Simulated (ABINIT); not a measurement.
# Phonon calculation, with input and output: TaRu (part 1 of 2)

TaRu (Pm-3m, 2 atoms in the cell), computed with Kohn-Sham DFT of a periodic cell, PBEsol, PseudoDojo NC SR PBEsol v0.4.1 standard, no spin polarisation (ABINIT 10.8.3).

The structure derives from an entry of the Crystallography Open Database.

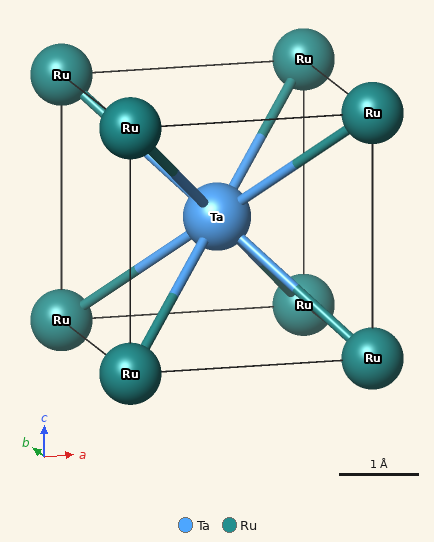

The input geometry (ball-and-stick view of the cell of the calculation, seen slightly off an axis). An atom can appear more than once, as a periodic image. Near neighbours in the periodic cell (some may lie outside the picture): Ta has 8 Ru at 2.76 Å; Ru has 8 Ta at 2.76 Å.

Key numbers

| quantity | value |
| --- | --- |
| outcome | converged |
| space group (tolerance 0.01 Å) | Pm-3m (221) |
| electrons treated | 29 |
| free energy | −4520.6096 eV |
| Fermi energy | 15.592 eV |
| gap on the k-point mesh | none (metallic) |
| pressure | −10.31 GPa |
| largest force (length of the vector) | under 0.001 eV/Å |
| hardware | 4 threads of Intel Xeon (Sapphire Rapids), 32 GiB of memory available, shared host |

Remarks

Spin–orbit coupling is left out, which matters for Ta. The cell is under a tension of 10.3 GPa at this level, so it is not at its volume of zero pressure.

Input file
```
# Datasets
ndtset 2

# Pseudopotentials
pp_dirpath "./"
pseudos "Ta.upf, Ru.upf"

# Structure
acell 3.187 3.187 3.187 Angstrom
rprim
     1.0000000000     0.0000000000     0.0000000000
     0.0000000000     1.0000000000     0.0000000000
     0.0000000000     0.0000000000     1.0000000000
ntypat 2
znucl 73 44
natom 2
typat 1 2
xred
            1/2            1/2            1/2
            0.0            0.0            0.0

# Plane-wave basis
ecut 38.0

# k points
ngkpt 10 10 10
nshiftk 1
shiftk 0.0 0.0 0.0

# Exchange and correlation
ixc -116133

# Bands and occupations
nband 23
occopt 3
tsmear 0.00734986

# SCF cycle
nstep 80

# Output
prteig 0
prtebands 0
prtwf 0
prtden 0
prtpot 0

# Dataset 1: ground state
kptopt1 1
tolvrs1 1.0e-15
prtwf1 1
tolwfr1 1.0e-14
nbdbuf1 4
nline1 6

# Dataset 2: response at q = 0 to atomic displacements
rfphon2 1
rfatpol2 1 2
rfdir2 1 1 1
getwfk2 1
kptopt2 2
nqpt2 1
qpt2 0.0 0.0 0.0
tolvrs2 1.0e-9
```

File mrgddb.in
```
merged_DDB
TaRu
2
runo_DS1_DDB
runo_DS2_DDB
```

File anaddb.abi
```
ddb_filepath "merged_DDB"
output_file "anaddb.abo"
outdata_prefix "ana"
asr 1
chneut 0
dipdip 0
dieflag 0
enunit 0
eivec 1
nph1l 1
qph1l 0.0 0.0 0.0 1.0
```

Command:
```bash
mpirun --bind-to none -np 4 abinit run.abi > log 2>&1
mrgddb < mrgddb.in > mrgddb.log 2>&1
anaddb anaddb.abi > anaddb.log 2>&1
```

Output
```
.Version 10.8.3 of ABINIT
 DATASET    1 : space group Pm -3 m (#221); Bravais cP (primitive cubic)
================================================================================
 Values of the parameters that define the memory need for DATASET  1.
     intxc =       0    ionmov =       0      iscf =       7    lmnmax =       8
     lnmax =       8     mgfft =      36  mpssoang =       4    mqgrid =    3001
     natom =       2  nloc_mem =       1    nspden =       1   nspinor =       1
    nsppol =       1      nsym =      48    n1xccc =    2501    ntypat =       2
    occopt =       3   xclevel =       2
       mpw =        2477          nfft =       46656          nkpt =          56
================================================================================
================================================================================

 DATASET    2 : space group Pm -3 m (#221); Bravais cP (primitive cubic)
================================================================================
 Values of the parameters that define the memory need for DATASET  2 (RF).
     intxc =       0      iscf =       7    lmnmax =       8     lnmax =       8
     mgfft =      36  mpssoang =       4    mqgrid =    3001     natom =       2
  nloc_mem =       1    nspden =       1   nspinor =       1    nsppol =       1
      nsym =      48    n1xccc =    2501    ntypat =       2    occopt =       3
   xclevel =       2
      nfft =       46656          nkpt =         504
================================================================================
================================================================================

--------------------------------------------------------------------------------
------------- Echo of variables that govern the present computation ------------
--------------------------------------------------------------------------------
 -outvars: echo values of preprocessed input variables --------
            acell      6.0225571633E+00  6.0225571633E+00  6.0225571633E+00 Bohr
              amu      1.80947900E+02  1.01070000E+02
             ecut      3.80000000E+01 Hartree
           getwfk1          0
           getwfk2          1
                       outvar_i_n : Printing only first  50 k-points.
              ixc     -116133
           jdtset        1    2
                       outvar_i_n : Printing only first  50 k-points.
           kptopt1          1
           kptopt2          2
         kptrlatt       10    0    0      0   10    0      0    0   10
          kptrlen      6.02255716E+01
            natom           2
            nband1         23
            nband2         23
           nbdbuf1          4
           nbdbuf2          2
           ndtset           2
            ngfft          36      36      36
             nkpt1         56
             nkpt2        504
            nline1          6
            nline2          4
             nqpt1          0
             nqpt2          1
            nstep          80
             nsym          48
           ntypat           2
                       prtocc : prtvol=0, do not print more k-points.
                       prtocc : prtvol=0, do not print more k-points.
           occopt           3
        optdriver1          0
        optdriver2          1
           prtden           0
        prtebands           0
           prteig           0
            prtwf1          1
            prtwf2          0
           rfphon1          0
           rfphon2          1
          spgroup         221
           tolvrs1     1.00000000E-15
           tolvrs2     1.00000000E-09
           tolwfr1     1.00000000E-14
           tolwfr2     0.00000000E+00
           tsmear      7.34986000E-03 Hartree
            typat      1  2
                       outvars : Printing only first  50 k-points.
           xangst      1.5935000000E+00  1.5935000000E+00  1.5935000000E+00
                       0.0000000000E+00  0.0000000000E+00  0.0000000000E+00
            xcart      3.0112785816E+00  3.0112785816E+00  3.0112785816E+00
                       0.0000000000E+00  0.0000000000E+00  0.0000000000E+00
             xred      5.0000000000E-01  5.0000000000E-01  5.0000000000E-01
                       0.0000000000E+00  0.0000000000E+00  0.0000000000E+00
            znucl       73.00000   44.00000

================================================================================

 chkinp: Checking input parameters for consistency, jdtset=   1.

 chkinp: Checking input parameters for consistency, jdtset=   2.

================================================================================
== DATASET  1 ==================================================================

--- !DatasetInfo
iteration_state: {dtset: 1, }
dimensions: {natom: 2, nkpt: 56, mband: 23, nsppol: 1, nspinor: 1, nspden: 1, mpw: 2477, }
cutoff_energies: {ecut:  38.0, pawecutdg:  -1.0, }
electrons: {nelect:   2.90000000E+01, charge:   0.00000000E+00, occopt:   3.00000000E+00, tsmear:   7.34986000E-03, }
meta: {optdriver: 0, ionmov: 0, optcell: 0, iscf: 7, paral_kgb: 0, }
...

 Real(R)+Recip(G) space primitive vectors, cartesian coordinates (Bohr,Bohr^-1):
 R(1)=  6.0225572  0.0000000  0.0000000  G(1)=  0.1660424  0.0000000  0.0000000
 R(2)=  0.0000000  6.0225572  0.0000000  G(2)=  0.0000000  0.1660424  0.0000000
 R(3)=  0.0000000  0.0000000  6.0225572  G(3)=  0.0000000  0.0000000  0.1660424
 Unit cell volume ucvol=  2.1844534E+02 bohr^3
 Angles (23,13,12)=  9.00000000E+01  9.00000000E+01  9.00000000E+01 degrees

 getcut: wavevector=  0.0000  0.0000  0.0000  ngfft=  36  36  36
         ecut(hartree)=     38.000   => boxcut(ratio)=   2.15409

--- Pseudopotential description ------------------------------------------------
- pspini: atom type   1  psp file is ./Ta.upf
  73.00000  13.00000  180301                  znucl, zion, pspdat
12 -116133 3 -1 1432                          pspcod,pspxc,lmax,lloc,mmax
     nproj     2     2     2     2

- pspini: atom type   2  psp file is ./Ru.upf
  44.00000  16.00000  180301                  znucl, zion, pspdat
12 -116133 2 -1 1584                          pspcod,pspxc,lmax,lloc,mmax
     nproj     2     2     2     0

   1.21659912E+03                                ecore*ucvol(ha*bohr**3)
--------------------------------------------------------------------------------

================================================================================

--- !BeginCycle
iteration_state: {dtset: 1, }
solver: {iscf: 7, nstep: 80, nline: 6, wfoptalg: 0, }
tolerances: {tolwfr: 1.00E-14, tolvrs: 1.00E-15, }
...

     iter   Etot(hartree)      deltaE(h)  residm     vres2
 ETOT  1  -165.93600955628    -1.659E+02 7.876E-02 5.680E+02
 ETOT  2  -164.87112520850     1.065E+00 6.534E-05 5.875E+03
 ETOT  3  -166.12290733574    -1.252E+00 5.160E-03 2.596E+01
 ETOT  4  -166.12926645290    -6.359E-03 2.418E-05 2.954E-01
 ETOT  5  -166.12933357515    -6.712E-05 4.233E-07 1.877E-02
 ETOT  6  -166.12933713378    -3.559E-06 1.881E-08 6.985E-04
 ETOT  7  -166.12933725405    -1.203E-07 5.089E-10 3.249E-05
 ETOT  8  -166.12933726035    -6.302E-09 3.059E-11 1.086E-06
 ETOT  9  -166.12933726057    -2.161E-10 7.139E-13 2.077E-11
 ETOT 10  -166.12933726057     3.610E-12 9.423E-15 6.697E-12
 ETOT 11  -166.12933726056     9.663E-13 9.269E-15 2.057E-13
 ETOT 12  -166.12933726057    -3.183E-12 9.197E-15 5.015E-15
 ETOT 13  -166.12933726057    -1.393E-12 9.177E-15 1.363E-17

 At SCF step   13  max residual=  9.18E-15 < tolwfr=  1.00E-14 AND vres2   =  1.36E-17 < tolvrs=  1.00E-15 =>converged.

 Cartesian components of stress tensor (hartree/bohr^3)
  sigma(1 1)=  3.50471043E-04  sigma(3 2)=  0.00000000E+00
  sigma(2 2)=  3.50471043E-04  sigma(3 1)=  0.00000000E+00
  sigma(3 3)=  3.50471043E-04  sigma(2 1)=  0.00000000E+00

--- !ResultsGS
iteration_state: {dtset: 1, }
comment   : Summary of ground state results
lattice_vectors:
- [  6.0225572,   0.0000000,   0.0000000, ]
- [  0.0000000,   6.0225572,   0.0000000, ]
- [  0.0000000,   0.0000000,   6.0225572, ]
lattice_lengths: [   6.02256,    6.02256,    6.02256, ]
lattice_angles: [ 90.000,  90.000,  90.000, ] # degrees, (23, 13, 12)
lattice_volume:   2.1844534E+02
convergence: {deltae: -1.393E-12, res2:  1.363E-17, residm:  9.177E-15, diffor: null, }
etotal    :  -1.66129337E+02
entropy   :   0.00000000E+00
fermie    :   5.72996497E-01
cartesian_stress_tensor: # hartree/bohr^3
- [  3.50471043E-04,   0.00000000E+00,   0.00000000E+00, ]
- [  0.00000000E+00,   3.50471043E-04,   0.00000000E+00, ]
- [  0.00000000E+00,   0.00000000E+00,   3.50471043E-04, ]
pressure_GPa:  -1.0311E+01
xred      :
- [  5.0000E-01,   5.0000E-01,   5.0000E-01, Ta]
- [  0.0000E+00,   0.0000E+00,   0.0000E+00, Ru]
cartesian_forces: # hartree/bohr
- [ -0.00000000E+00,  -0.00000000E+00,  -0.00000000E+00, ]
- [ -0.00000000E+00,  -0.00000000E+00,  -0.00000000E+00, ]
force_length_stats: {min:   0.00000000E+00, max:   0.00000000E+00, mean:   0.00000000E+00, }
...

 Integrated electronic density in atomic spheres:
```
